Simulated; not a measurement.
## Co4NiSi8: one change and its effect

System: Co4NiSi8 (slab, 13 atoms in the cell).
Method of the first run: DFT PBEsol, scalar-relativistic, plane waves, PAW, spin-polarised.

The structure derives from an entry of the Crystallography Open Database. Text and figures count atoms from 1; the logs count them from 0 in places.

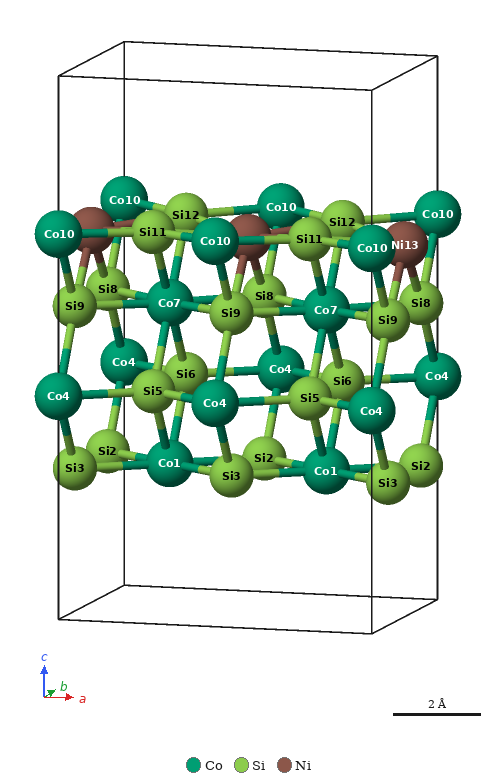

Figure 1. The input geometry (ball-and-stick view of the 2 × 1 repeat of the cell, with the vacuum cut short, seen slightly off an axis; atoms are numbered from 1 in the order of the input). An atom can appear more than once, as a periodic image.

Input file, the first run:
```yaml
crystal:
  lattice:
    - [3.7565103964, 0.0, 0.0]
    - [0.0, 5.3125079497, 0.0]
    - [0.0, 0.0, 24.6347655945]
  atoms:
    - { symbol: Co, position: [0.5, 0.5, 0.3450408313] }
    - { symbol: Si, position: [0.0, 0.75, 0.3450408313] }
    - { symbol: Si, position: [0.0, 0.25, 0.3450408313] }
    - { symbol: Co, position: [0.0, 0.0, 0.4212849178] }
    - { symbol: Si, position: [0.5, 0.25, 0.4212849178] }
    - { symbol: Si, position: [0.5, 0.75, 0.4212849178] }
    - { symbol: Co, position: [0.5, 0.5, 0.4968790201] }
    - { symbol: Si, position: [0.0, 0.7520075772, 0.4984957587] }
    - { symbol: Si, position: [0.0, 0.2479924228, 0.4984957587] }
    - { symbol: Co, position: [0.0, 0.0, 0.5745077798] }
    - { symbol: Si, position: [0.5, 0.2493189577, 0.5717684648] }
    - { symbol: Si, position: [0.5, 0.7506810423, 0.5717684648] }
    - { symbol: Ni, position: [0.0, 0.5, 0.5617960549], spin: 2.0 }
basis:
  ecutwfc: 420
kpoints:
  mp_grid: { grid: [8, 6, 1] }
hamiltonian:
  xc: pbesol
scf:
  occupations: { method: gaussian, width: 0.1 }
output:
  forces: true
  stress: true
  eigenvalues: true
  populations: true
  write_density: true
  write_potential: true
  elf: true
  volumetric_format: npy
magnetization:
  spin_polarized: true
efield:
  axis: 3
  dipole_correction: true
  ramp_width: 0.04
```

Launched with:
```bash
dft run input.yaml --threads 4 --pin off --max-ram 10240MiB --backend cpu --events-out ev --progress --plain --runs-dir out
```

Hardware: 4 threads of Arm Neoverse V2, 24 GiB of memory available, shared host.

Output, shortened to warnings, some set-up lines, iterations and results (the first run):
```
WARN: the starting moments were not kept: the SCF closed with an absolute magnetisation of 1.7e-5 μB, where they sum to 2 μB in size (1 site). That is at most 0.1 of that sum. Measured as dr2_m measures the in/out step, that magnetisation stands 1.3e-10 eV from none, at or under the dr2_threshold of 1.0e-7 eV: it is no larger than a step whose dr2_m would equal this threshold. The system may hold …
WARN: The output density's exchange-correlation potential varies sharply where the density is thin. Do not read a vacuum level from v_tot or v_xc, or from such a field of the output density. On a cell that repeats whose density bears no net charge and no dipole along the vacuum's axis use v_es (v_loc + v_h of the components); under efield.dipole_correction with no amplitude use v_es + v_field, …
Basis set: ecut = 420 eV, 9615 PW (Γ), exchange–correlation on 54×72×360 points (8 copies of the dense FFT grid, shifted against one another)
Symmetry: 4 space group operations
k-points: 20 of 48
Initial density: superposition of atomic densities (neutral atoms: chi_scale 0, normalization atom)
[...]
SCF iter   1: F=—  HF=-31144.038578 eV  |F-HF|=—  |Δ(HF+E_count)|=         —  Δρ=4.77e-2 (↑4.77e-2 ↓3.49e-2)  dr2=1.66e1  dr2_m=5.57e0  M=0.316 μB ∫|m|=0.542 μB  β_m=0.36  …
SCF iter   2: F=—  HF=-31143.452101 eV  |F-HF|=—  |Δ(HF+E_count)|=   5.86e-1  Δρ=2.77e-2 (↑2.77e-2 ↓2.52e-2)  dr2=2.85e0  dr2_m=2.74e0  M=0.277 μB ∫|m|=0.440 μB  β_m=0.48  …
SCF iter   3: F=—  HF=-31150.374612 eV  |F-HF|=—  |Δ(HF+E_count)|=    6.92e0  Δρ=1.64e-2 (↑1.64e-2 ↓1.10e-2)  dr2=1.13e0  dr2_m=4.44e-1  M=0.160 μB ∫|m|=0.276 μB  β_m=0.48  …
SCF iter   4: F=—  HF=-31150.994276 eV  |F-HF|=—  |Δ(HF+E_count)|=   6.20e-1  Δρ=4.45e-3 (↑4.45e-3 ↓4.40e-3)  dr2=2.24e-1  dr2_m=6.90e-2  M=0.078 μB ∫|m|=0.152 μB  β_m=0.68  …
SCF iter   5: F=—  HF=-31151.240000 eV  |F-HF|=—  |Δ(HF+E_count)|=   2.46e-1  Δρ=1.74e-3 (↑1.24e-3 ↓1.74e-3)  dr2=3.12e-2  dr2_m=5.83e-3  M=0.030 μB ∫|m|=0.061 μB  β_m=0.71  …
[... 7 lines ...]
SCF iter  13: F=—  HF=-31151.244211 eV  |F-HF|=—  |Δ(HF+E_count)|=   3.63e-7  Δρ=4.04e-6 (↑3.42e-6 ↓4.04e-6)  dr2=1.43e-7  dr2_m=1.18e-8  M=0.000 μB ∫|m|=0.000 μB  β_m=0.71  …
SCF iter  14: F=—  HF=-31151.244211 eV  |F-HF|=—  |Δ(HF+E_count)|=   1.98e-8  Δρ=1.31e-6 (↑1.26e-6 ↓1.31e-6)  dr2=1.67e-8  dr2_m=1.25e-9  M=0.000 μB ∫|m|=0.000 μB  β_m=0.72  …
SCF iter  15: F=—  HF=-31151.244211 eV  |F-HF|=—  |Δ(HF+E_count)|=   9.13e-8  Δρ=5.40e-7 (↑4.89e-7 ↓5.40e-7)  dr2=2.83e-9  dr2_m=3.13e-10  M=0.000 μB ∫|m|=0.000 μB  β_m=0.71  …
SCF iter  16: F=-31151.244211 eV  HF=-31151.244211 eV  |F-HF|=1.06e-9  |Δ(HF+E_count)|=   1.89e-8  Δρ=3.96e-7 (↑3.96e-7 ↓2.90e-7)  dr2=1.49e-9  dr2_m=4.33e-11  M=0.000 μB …
SCF 1 converged in 16 iterations: F = -31151.244211 eV  dr2 = 1.49e-9
WARN: the starting moments were not kept: the SCF closed with an absolute magnetisation of 1.7e-5 μB, where they sum to 2 μB in size (1 site). That is at most 0.1 of that sum. Measured as dr2_m measures the in/out step, that magnetisation stands 1.3e-10 eV from none, at or under the dr2_threshold …
[...]
```

The second run used a changed input.

The two runs side by side:

```tsv
quantity	the first run	the second run
outcome	converged	converged
free energy per atom (eV)	−2396.2496	−2396.2376
energy per atom, smearing taken to zero (eV)	−2396.2484	−2396.2357
gap on the mesh (eV)	0.00	0.00
net moment of the cell (μB)	0.00	0.00
absolute moment of the cell (μB)	0.00	0.00
work function (eV)	4.81	5.16
largest force (eV/Å)	4.261	1.051
SCF iterations	16	18
irreducible k-points	20	20
plane waves at Γ	9615	9615
wall time (shared host)	86 s	91 s
```

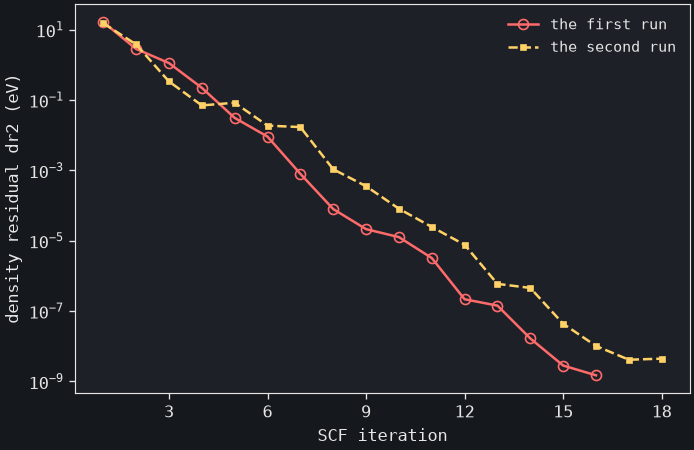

Figure 2. Convergence of the two runs: density residual dr2 against the SCF iteration. The first run takes 16 iterations in all, and the second run takes 18.

What was changed in the input?

The change (lines with − go, lines with + come):
```diff
-    - { symbol: Ni, position: [0.0, 0.5, 0.5617960549], spin: 2.0 }
+    - { symbol: Ni, position: [0.0, 0.5, 0.6023890939], spin: 2.0 }
```

With the same functional and potentials, the second run lies 11.9 meV per atom higher. The largest force goes from 4.261 to 1.051 eV/Å. The work function goes from 4.81 to 5.16 eV. The SCF takes 18 iterations against 16.

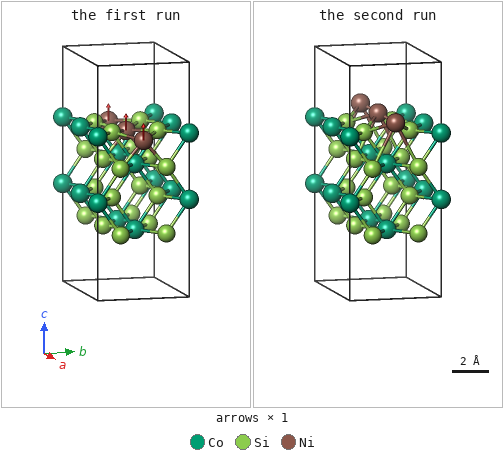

Figure 3. The two input geometries at one scale (ball-and-stick view of the 2 × 1 repeat of the cell, with the vacuum cut short, seen slightly off an axis). The red arrows on the first give the shifts of the atoms relative to the cell, at true length. The largest move is that of the Ni atom, 1.00 Å. Co and Si stay in place. The lattice vectors keep their values. Among the contacts that change: Ni–Si 2.055 → 2.888 Å, Ni–Si 2.316 → 2.423 Å.

Output, shortened to warnings, some set-up lines, iterations and results (the second run):
```
WARN: the starting moments were not kept: the SCF closed with an absolute magnetisation of 1.4e-5 μB, where they sum to 2 μB in size (1 site). That is at most 0.1 of that sum. Measured as dr2_m measures the in/out step, that magnetisation stands 5.4e-11 eV from none, at or under the dr2_threshold of 1.0e-7 eV: it is no larger than a step whose dr2_m would equal this threshold. The system may hold …
WARN: The output density's exchange-correlation potential varies sharply where the density is thin. Do not read a vacuum level from v_tot or v_xc, or from such a field of the output density. On a cell that repeats whose density bears no net charge and no dipole along the vacuum's axis use v_es (v_loc + v_h of the components); under efield.dipole_correction with no amplitude use v_es + v_field, …
Basis set: ecut = 420 eV, 9615 PW (Γ), exchange–correlation on 54×72×360 points (8 copies of the dense FFT grid, shifted against one another)
Symmetry: 4 space group operations
k-points: 20 of 48
Initial density: superposition of atomic densities (neutral atoms: chi_scale 0, normalization atom)
[...]
SCF iter   1: F=—  HF=-31144.301546 eV  |F-HF|=—  |Δ(HF+E_count)|=         —  Δρ=3.05e-2 (↑2.79e-2 ↓3.05e-2)  dr2=1.53e1  dr2_m=1.97e0  M=1.275 μB ∫|m|=1.412 μB  β_m=0.82  …
SCF iter   2: F=—  HF=-31144.943616 eV  |F-HF|=—  |Δ(HF+E_count)|=   6.42e-1  Δρ=1.35e-2 (↑1.35e-2 ↓1.34e-2)  dr2=3.83e0  dr2_m=3.09e-1  M=1.111 μB ∫|m|=1.266 μB  β_m=0.44  …
SCF iter   3: F=—  HF=-31149.610062 eV  |F-HF|=—  |Δ(HF+E_count)|=    4.67e0  Δρ=6.51e-3 (↑6.51e-3 ↓6.33e-3)  dr2=3.39e-1  dr2_m=6.84e-2  M=0.737 μB ∫|m|=0.894 μB  β_m=0.56  …
SCF iter   4: F=—  HF=-31150.816303 eV  |F-HF|=—  |Δ(HF+E_count)|=    1.21e0  Δρ=4.27e-3 (↑3.89e-3 ↓4.27e-3)  dr2=7.06e-2  dr2_m=6.00e-2  M=0.541 μB ∫|m|=0.649 μB  β_m=0.78  …
SCF iter   5: F=—  HF=-31151.094977 eV  |F-HF|=—  |Δ(HF+E_count)|=   2.79e-1  Δρ=3.65e-3 (↑3.65e-3 ↓3.34e-3)  dr2=8.41e-2  dr2_m=2.31e-2  M=0.283 μB ∫|m|=0.333 μB  β_m=0.83  …
[... 9 lines ...]
SCF iter  15: F=—  HF=-31151.088864 eV  |F-HF|=—  |Δ(HF+E_count)|=   2.03e-7  Δρ=2.77e-6 (↑1.85e-6 ↓2.77e-6)  dr2=4.36e-8  dr2_m=1.02e-8  M=-0.000 μB ∫|m|=0.000 μB  β_m=0.76  …
SCF iter  16: F=—  HF=-31151.088865 eV  |F-HF|=—  |Δ(HF+E_count)|=   1.05e-7  Δρ=1.12e-6 (↑1.12e-6 ↓1.10e-6)  dr2=1.02e-8  dr2_m=2.98e-9  M=-0.000 μB ∫|m|=0.000 μB  β_m=0.88  …
SCF iter  17: F=—  HF=-31151.088865 eV  |F-HF|=—  |Δ(HF+E_count)|=   4.14e-8  Δρ=7.29e-7 (↑7.29e-7 ↓4.65e-7)  dr2=4.14e-9  dr2_m=1.46e-10  M=0.000 μB ∫|m|=0.000 μB  β_m=0.75  …
SCF iter  18: F=-31151.088865 eV  HF=-31151.088865 eV  |F-HF|=4.90e-9  |Δ(HF+E_count)|=   3.73e-9  Δρ=5.17e-7 (↑5.16e-7 ↓5.17e-7)  dr2=4.44e-9  dr2_m=1.58e-11  M=0.000 μB …
SCF 1 converged in 18 iterations: F = -31151.088865 eV  dr2 = 4.44e-9
WARN: the starting moments were not kept: the SCF closed with an absolute magnetisation of 1.4e-5 μB, where they sum to 2 μB in size (1 site). That is at most 0.1 of that sum. Measured as dr2_m measures the in/out step, that magnetisation stands 5.4e-11 eV from none, at or under the dr2_threshold …
[...]
```

For both runs: Warnings: some starting moments were not kept; the exchange-correlation potential is rough where the density is thin.
